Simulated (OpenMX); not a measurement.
# SiO2: 7 runs along one coordinate

System: SiO2 (P4₃2₁2, 12 atoms in the cell).
Method: Kohn-Sham DFT of a periodic cell, LDA, OpenMX 2013 LDA set, no spin polarisation (OpenMX 3.8.5).

The 7 runs differ only in the geometry, by an even scaling of the cell at fixed fractional positions. The structure derives from a Materials Project entry.

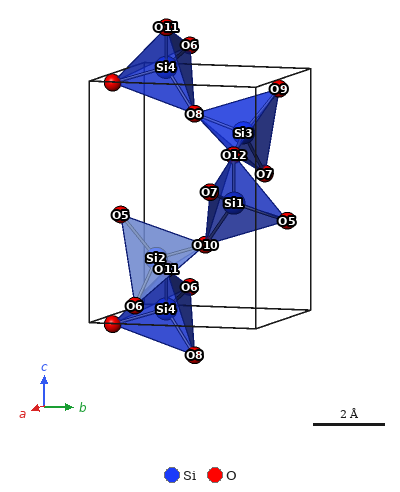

Figure 1. The structure of run 4 (polyhedral view of the cell of the calculation, seen slightly off an axis; polyhedra are completed across the faces of the cell; atoms are numbered from 1 in the order of the input). An atom can appear more than once, as a periodic image.

## Input of run 4
```
System.CurrrentDirectory             ./
System.Name                          SiO2
DATA.PATH                            ./DFT_DATA13
level.of.stdout                      1
level.of.fileout                     0
Species.Number                       2
<Definition.of.Atomic.Species
  Si  Si7.0-s2p2d1           Si_CA13
  O   O6.0-s2p2d1            O_CA13
Definition.of.Atomic.Species>

Atoms.Number                         12
Atoms.SpeciesAndCoordinates.Unit     FRAC
<Atoms.SpeciesAndCoordinates
    1  Si    0.8032465600    0.8032465600    0.5000000000   2.000  2.000
    2  Si    0.6967534400    0.3032465600    0.2500000000   2.000  2.000
    3  Si    0.3032465600    0.6967534400    0.7500000000   2.000  2.000
    4  Si    0.1967534400    0.1967534400    0.0000000000   2.000  2.000
    5  O     0.7617576300    0.1103870700    0.4320415600   3.000  3.000
    6  O     0.8896129300    0.2382423700    0.0679584400   3.000  3.000
    7  O     0.1103870700    0.7617576300    0.5679584400   3.000  3.000
    8  O     0.2617576300    0.3896129300    0.8179584400   3.000  3.000
    9  O     0.2382423700    0.8896129300    0.9320415600   3.000  3.000
   10  O     0.7382423700    0.6103870700    0.3179584400   3.000  3.000
   11  O     0.3896129300    0.2617576300    0.1820415600   3.000  3.000
   12  O     0.6103870700    0.7382423700    0.6820415600   3.000  3.000
Atoms.SpeciesAndCoordinates>

Atoms.UnitVectors.Unit               Ang
<Atoms.UnitVectors
     4.9755888200    0.0000000000    0.0000000000
     0.0000000000    4.9755888200    0.0000000000
     0.0000000000    0.0000000000    6.9008894400
Atoms.UnitVectors>

scf.XcType                           LDA
scf.SpinPolarization                 off
scf.ElectronicTemperature            580.226
scf.energycutoff                     400.0
scf.maxIter                          100
scf.EigenvalueSolver                 band
scf.Kgrid                            7 7 5
scf.Mixing.Type                      rmm-diisk
scf.Init.Mixing.Weight               0.05
scf.Min.Mixing.Weight                0.001
scf.Max.Mixing.Weight                0.3
scf.Mixing.History                   25
scf.Mixing.StartPulay                8
scf.criterion                        1.0e-8
scf.stress.tensor                    on
MD.Type                              nomd
Band.dispersion                      on
Band.Nkpath                          9
<Band.kpath
    7   0.000000  0.000000  0.000000    0.000000  0.500000  0.000000  G X
    7   0.000000  0.500000  0.000000    0.500000  0.500000  0.000000  X M
    9   0.500000  0.500000  0.000000    0.000000  0.000000  0.000000  M G
    5   0.000000  0.000000  0.000000    0.000000  0.000000  0.500000  G Z
    7   0.000000  0.000000  0.500000    0.000000  0.500000  0.500000  Z R
    7   0.000000  0.500000  0.500000    0.500000  0.500000  0.500000  R A
    9   0.500000  0.500000  0.500000    0.000000  0.000000  0.500000  A Z
    5   0.000000  0.500000  0.000000    0.000000  0.500000  0.500000  X R
    5   0.500000  0.500000  0.000000    0.500000  0.500000  0.500000  M A
Band.kpath>
```

Command:
```bash
openmx SiO2.dat -nt 1 > SiO2.std
```

Lattice vectors (Å) and fractional positions of run 4:
```
   4.975589    0.000000    0.000000
   0.000000    4.975589    0.000000
   0.000000    0.000000    6.900889
Si  0.803247  0.803247  0.500000
Si  0.696753  0.303247  0.250000
Si  0.303247  0.696753  0.750000
Si  0.196753  0.196753  0.000000
O   0.761758  0.110387  0.432042
O   0.889613  0.238242  0.067958
O   0.110387  0.761758  0.567958
O   0.261758  0.389613  0.817958
O   0.238242  0.889613  0.932042
O   0.738242  0.610387  0.317958
O   0.389613  0.261758  0.182042
O   0.610387  0.738242  0.682042
```

Run 6 has the same physical settings and fractional positions; its lattice vectors (Å) are:
```
   5.041065    0.000000    0.000000
   0.000000    5.041065    0.000000
   0.000000    0.000000    6.991701
```

## Results, with one run withheld

```csv
run,volume per atom (Å³),"free energy per atom, from the lowest run given (meV)",gap on the mesh (eV)
1,13.383,43.00,6.34
2,13.667,21.44,6.21
3,13.952,7.57,6.08
4,14.237,0.64,5.94
5,14.522,0.00,5.80
6,14.806,?,?
7,15.091,15.23,5.50
```

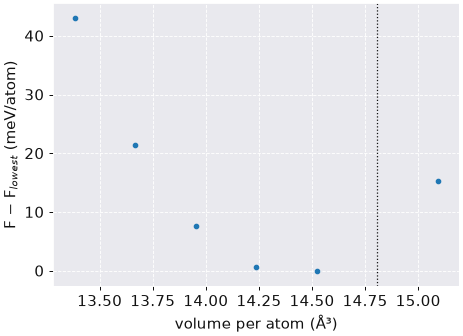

Figure 2. Free energy per atom of the runs given; the dotted line marks run 6.

Fit the runs given and predict run 6.

A cubic polynomial in V^(−2/3) (the Birch–Murnaghan form), fitted to the 6 runs given, misses them by at most 0.02 meV per atom. With x = V^(−2/3) − 0.17115 Å⁻², it reads F = 2.6062 + 2705.8 x + 5.983e+05 x² + 2.5173e+05 x³ (meV per atom). At run 6 it gives 5.04 meV per atom, and the run itself gives 5.04. The fit has its minimum at 14.408 Å³ per atom, where V d²F/dV² gives 168 GPa. Cell shape and fractional positions are held, so this is the stiffness under even scaling; the relaxed bulk modulus wasn't computed. The gap on the mesh goes, without turning, from 6.34 eV in run 1 to 5.50 eV in run 7; run 6 has 5.65 eV. These are gaps of this functional on this mesh, which can miss the band edges; they aren't the measured gap.

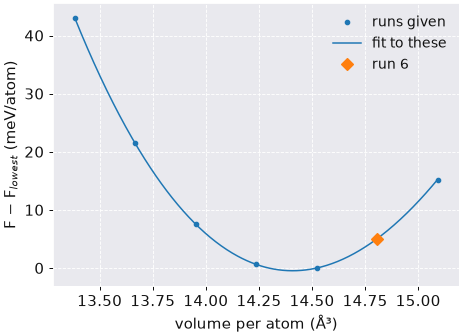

Figure 3. The fit and the withheld run.

## Some lines of the output (run 6)
```
[...]
  Cell_Volume =   1199.012974996334 (Bohr^3)
        Total energy (Hartree) at MD = 1
   kloop=0
   kloop=1
   kloop=122
```

Notes: With a small basis of atomic orbitals these values can differ much from converged plane-wave results.

Wall-clock times with 12 atoms in the input: LDA single point (6 runs), 4.5 to 5 min each; LDA band structure, 5.1 min. They ran on one thread of Arm Neoverse V2. The times give a sense of scale, and aren't a controlled comparison. The hosts were shared with other jobs, which can slow a run.
